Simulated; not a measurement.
# SiC: what the fields show

The calculation's input:

```
crystal:
  lattice:
    - [0.0, 2.2555544538, 2.2336558669]
    - [2.0803657584, 0.0, 2.2336558669]
    - [2.0803657584, 2.2555544538, 0.0]
  atoms:
    - { symbol: Si, position: [0.0, 0.0, 0.0] }
    - { symbol: C, position: [0.75, 0.75, 0.75] }
basis:
  ecutwfc: 520.0
kpoints:
  mp_grid: { grid: [10, 10, 10] }
hamiltonian:
  xc: pbe
scf:
  occupations: { method: gaussian, width: 0.05 }
output:
  forces: true
  stress: true
  eigenvalues: true
  write_density: true
  write_potential: true
  elf: true
  volumetric_format: npy
```

Launched as:

```sh
dft run input.yaml --threads 1 --pin off --max-ram 2048MiB --backend cpu --events-out ev --progress --plain --runs-dir out
```

Below, planes, directions and counts refer to the conventional cell (a = 4.16 Å, b = 4.47 Å, c = 4.51 Å, α = 90.00°, β = 90.00°, γ = 90.00°).

Space group F222; changed on purpose from its base cell (strain +e along x and -e along y -0.0350, strain +e along z and -e/2 along x and y +0.0300).

Theory: DFT PBE, scalar-relativistic, plane waves, PAW.

Core electrons are frozen (PAW), and the valence fields are smoothed inside the atomic spheres.

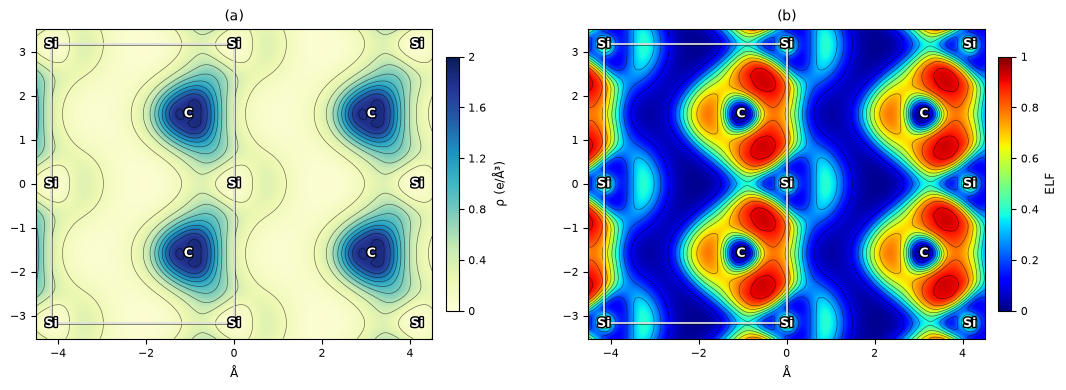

Figure 1. (a) valence charge density (pseudo); (b) electron localisation function on the (011) plane of the conventional cell.

> Read the bonding off the picture.

- Atoms in the plane: Si and C.
- Si–C (1.90 Å): ρ is about 0.87 e/Å³ halfway; the ELF peaks at about 0.95 between the atoms (a shared electron pair).
- Between the atoms the lowest density in this plane is 0.05 e/Å³.

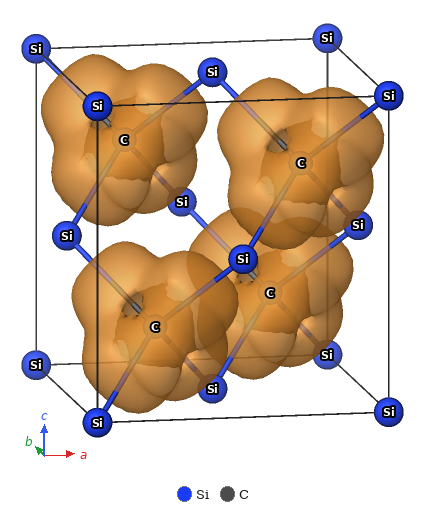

Figure 2. Isosurface of the electron localisation function at 0.7 (orange), seen slightly off an axis. Core shells and regions of very low density are left out. Sticks mark near contacts.

> Identify the bonds, lone pairs and shells in this picture.

The surface consists of four regions on C in which the atom's valence shell and bonds are merged, counted in one cell of 8 atoms. Any copies at cell faces, edges or corners count once.

> Does the calculation make it a metal, or give it a gap?

It is gapped, with a Kohn–Sham gap of 0.64 eV at the computed k-points (the band edges may lie off the mesh, which would make the gap smaller).

Cost: the PBE single point behind this (2 atoms in its input) took 2.6 s of wall time on one thread of Intel Xeon 6975P-C (Granite Rapids), with a peak memory of 0.41 GiB. The host was shared, so the time is rough. The program was a development build.
